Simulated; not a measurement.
**Ga2O3: interstitial O**

What does interstitial O do to the electrons of Ga2O3 (C2/m host)? The defect is relaxed in a supercell and its densities are compared with the perfect crystal's.

Program: an electronic-structure code. Level of theory: DFT PBE, scalar-relativistic, plane waves, PAW. These are calculated values, not measurements.

### 1 The structure to begin with

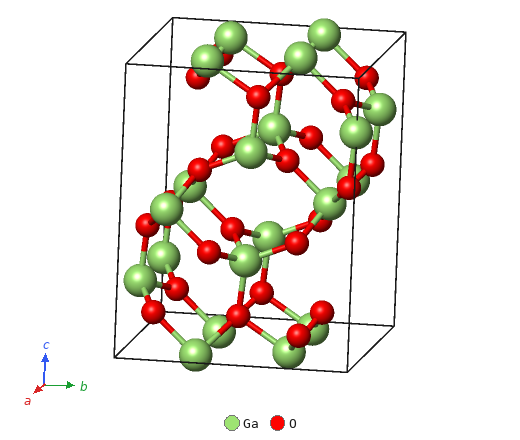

The starting structure, seen slightly off an axis (gallium green, oxygen red). Atoms on the faces are drawn again on the opposite ones.

As a file:

```cif
data_structure
_symmetry_space_group_name_H-M 'P 1'
_symmetry_Int_Tables_number 1
_cell_length_a 6.0742
_cell_length_b 7.5027
_cell_length_c 9.4946
_cell_angle_alpha 91.103
_cell_angle_beta 99.203
_cell_angle_gamma 101.677
_cell_volume 417.69
loop_
_atom_site_label
_atom_site_type_symbol
_atom_site_fract_x
_atom_site_fract_y
_atom_site_fract_z
_atom_site_occupancy
Ga1 Ga 0.19865 0.48780 0.30680 1
Ga2 Ga 0.44865 0.98780 0.80680 1
Ga3 Ga 0.69865 0.48780 0.30680 1
Ga4 Ga 0.94865 0.98780 0.80680 1
Ga5 Ga 0.05135 0.01220 0.19320 1
Ga6 Ga 0.30135 0.51220 0.69320 1
Ga7 Ga 0.55135 0.01220 0.19320 1
Ga8 Ga 0.80135 0.51220 0.69320 1
Ga9 Ga 0.07851 0.81567 0.49835 1
Ga10 Ga 0.32850 0.31567 0.99835 1
Ga11 Ga 0.57851 0.81567 0.49835 1
Ga12 Ga 0.82851 0.31567 0.99835 1
Ga13 Ga 0.17150 0.68433 0.00165 1
Ga14 Ga 0.42150 0.18433 0.50165 1
Ga15 Ga 0.67149 0.68433 0.00165 1
Ga16 Ga 0.92149 0.18433 0.50165 1
O1 O 0.02745 0.21940 0.89040 1
O2 O 0.52745 0.21940 0.89040 1
O3 O 0.27745 0.71940 0.39040 1
O4 O 0.77745 0.71940 0.39040 1
O5 O 0.22255 0.28060 0.60960 1
O6 O 0.72255 0.28060 0.60960 1
O7 O 0.47255 0.78060 0.10960 1
O8 O 0.97255 0.78060 0.10960 1
O9 O 0.14080 0.45490 0.10830 1
O10 O 0.39080 0.95490 0.60830 1
O11 O 0.64080 0.45490 0.10830 1
O12 O 0.89080 0.95490 0.60830 1
O13 O 0.10920 0.04510 0.39170 1
O14 O 0.35920 0.54510 0.89170 1
O15 O 0.60920 0.04510 0.39170 1
O16 O 0.85920 0.54510 0.89170 1
O17 O 0.06415 0.62420 0.63240 1
O18 O 0.56415 0.62420 0.63240 1
O19 O 0.31415 0.12420 0.13240 1
O20 O 0.81415 0.12420 0.13240 1
O21 O 0.18585 0.87580 0.86760 1
O22 O 0.68585 0.87580 0.86760 1
O23 O 0.43585 0.37580 0.36760 1
O24 O 0.93585 0.37580 0.36760 1
```

The runs take a perfect supercell of 40 atoms; the defect goes to fractional position (0.333, 0.500, 0.500).

### 2 The perfect supercell

input.yaml reads:

```yaml
crystal:
  lattice:
    - [0.0, -6.0742, -1.0e-06]
    - [4.721011, 1.51855, 5.630009]
    - [-7.492989, 1.51855, 5.630009]
  atoms:
    - { symbol: Ga, position: [0.19865, 0.4878, 0.3068] }
    - { symbol: Ga, position: [0.44865, 0.9878, 0.8068] }
    - { symbol: Ga, position: [0.69865, 0.4878, 0.3068] }
    - { symbol: Ga, position: [0.94865, 0.9878, 0.8068] }
    - { symbol: Ga, position: [0.05135, 0.0122, 0.1932] }
    - { symbol: Ga, position: [0.30135, 0.5122, 0.6932] }
    - { symbol: Ga, position: [0.55135, 0.0122, 0.1932] }
    - { symbol: Ga, position: [0.80135, 0.5122, 0.6932] }
    - { symbol: Ga, position: [0.078505, 0.81567, 0.49835] }
    - { symbol: Ga, position: [0.328505, 0.31567, 0.99835] }
    - { symbol: Ga, position: [0.578505, 0.81567, 0.49835] }
    - { symbol: Ga, position: [0.828505, 0.31567, 0.99835] }
    - { symbol: Ga, position: [0.171495, 0.68433, 0.00165] }
    - { symbol: Ga, position: [0.421495, 0.18433, 0.50165] }
    - { symbol: Ga, position: [0.671495, 0.68433, 0.00165] }
    - { symbol: Ga, position: [0.921495, 0.18433, 0.50165] }
    - { symbol: O, position: [0.02745, 0.2194, 0.8904] }
    - { symbol: O, position: [0.52745, 0.2194, 0.8904] }
    - { symbol: O, position: [0.27745, 0.7194, 0.3904] }
    - { symbol: O, position: [0.77745, 0.7194, 0.3904] }
    - { symbol: O, position: [0.22255, 0.2806, 0.6096] }
    - { symbol: O, position: [0.72255, 0.2806, 0.6096] }
    - { symbol: O, position: [0.47255, 0.7806, 0.1096] }
    - { symbol: O, position: [0.97255, 0.7806, 0.1096] }
    - { symbol: O, position: [0.1408, 0.4549, 0.1083] }
    - { symbol: O, position: [0.3908, 0.9549, 0.6083] }
    - { symbol: O, position: [0.6408, 0.4549, 0.1083] }
    - { symbol: O, position: [0.8908, 0.9549, 0.6083] }
    - { symbol: O, position: [0.1092, 0.0451, 0.3917] }
    - { symbol: O, position: [0.3592, 0.5451, 0.8917] }
    - { symbol: O, position: [0.6092, 0.0451, 0.3917] }
    - { symbol: O, position: [0.8592, 0.5451, 0.8917] }
    - { symbol: O, position: [0.06415, 0.6242, 0.6324] }
    - { symbol: O, position: [0.56415, 0.6242, 0.6324] }
    - { symbol: O, position: [0.31415, 0.1242, 0.1324] }
    - { symbol: O, position: [0.81415, 0.1242, 0.1324] }
    - { symbol: O, position: [0.18585, 0.8758, 0.8676] }
    - { symbol: O, position: [0.68585, 0.8758, 0.8676] }
    - { symbol: O, position: [0.43585, 0.3758, 0.3676] }
    - { symbol: O, position: [0.93585, 0.3758, 0.3676] }
basis:
  ecutwfc: 420
  fft_grid_basis: typed
kpoints:
  mp_grid: { grid: [2, 2, 1] }
hamiltonian:
  xc: pbe
  pseudopotentials: { kind: paw }
scf:
  occupations: { method: gaussian, width: 0.05 }
output:
  forces: true
  stress: false
  eigenvalues: true
  bader: false
  write_density: true
  volumetric_format: npy
```

Run with:

```
dft run input.yaml --threads 4 --pin off --max-ram 10240MiB --backend cpu --events-out ev --progress --plain --runs-dir out
```

Output (excerpt; [...] marks lines left out):

```text
Warning: RAYON_NUM_THREADS=4 ignored (pool sized by the plan → 4); use --threads N
[...]
Pseudopotentials: kind: paw
Pseudopotential: Ga, paw, valence charge 13, recommended cutoff 420 eV (normal), Ga.paw
Pseudopotential: O, paw, valence charge 6, recommended cutoff 420 eV (normal), O.paw
Functional definition: PBE
[...]
Crystal: 40 atoms, lattice volume = 417.692 Å³
Basis set: ecut = 420 eV, 8183 PW (Γ), exchange–correlation on 90×108×128 points (8 copies of the dense FFT grid, shifted against one another)
Bands: 216, of which v1, the nominal top of the filled ones, is band 176 counted from 1 (175 counted from 0)
Symmetry: 8 space group operations
Space group: C2/m (ITA 12), of the structure as read, at distance tolerance 7.5e-5 Å
[...]
SCF iter   7: F=-74159.723568 eV  HF=-74159.723568 eV  |F-HF|=4.16e-9  |Δ(HF+E_count)|=   1.86e-7  Δρ=2.97e-6  dr2=3.35e-8  ethr=2.84e-11  ⟨swp⟩=8.8  Hψ=3325  notcnv=0
[...]
SCF converged after 7 iterations
Free energy (F): -74159.723568 eV
[...]
E sigma→0 (E₀):  -74159.723568 eV
Fermi energy:    9.442352 eV
[...]
--- Forces (eV/Å), atoms counted from 1 ---
  atom   1  Ga     0.10252926     0.00080564     0.06159619
  atom   2  Ga     0.10252926     0.00080564     0.06159619
  atom   3  Ga     0.10252926     0.00080564     0.06159619
  atom   4  Ga     0.10252926     0.00080564     0.06159619
  atom   5  Ga    -0.10252926    -0.00080564    -0.06159619
  atom   6  Ga    -0.10252926    -0.00080564    -0.06159619
  atom   7  Ga    -0.10252926    -0.00080564    -0.06159619
  atom   8  Ga    -0.10252926    -0.00080564    -0.06159619
[...]
--- Band table (eV) ---
[...]
```

Run time: 6.3 s. Hardware: 4 threads of Intel Xeon 6975P-C (Granite Rapids), shared host; peak memory 1.8 GiB.

[end of part 1 of 4]
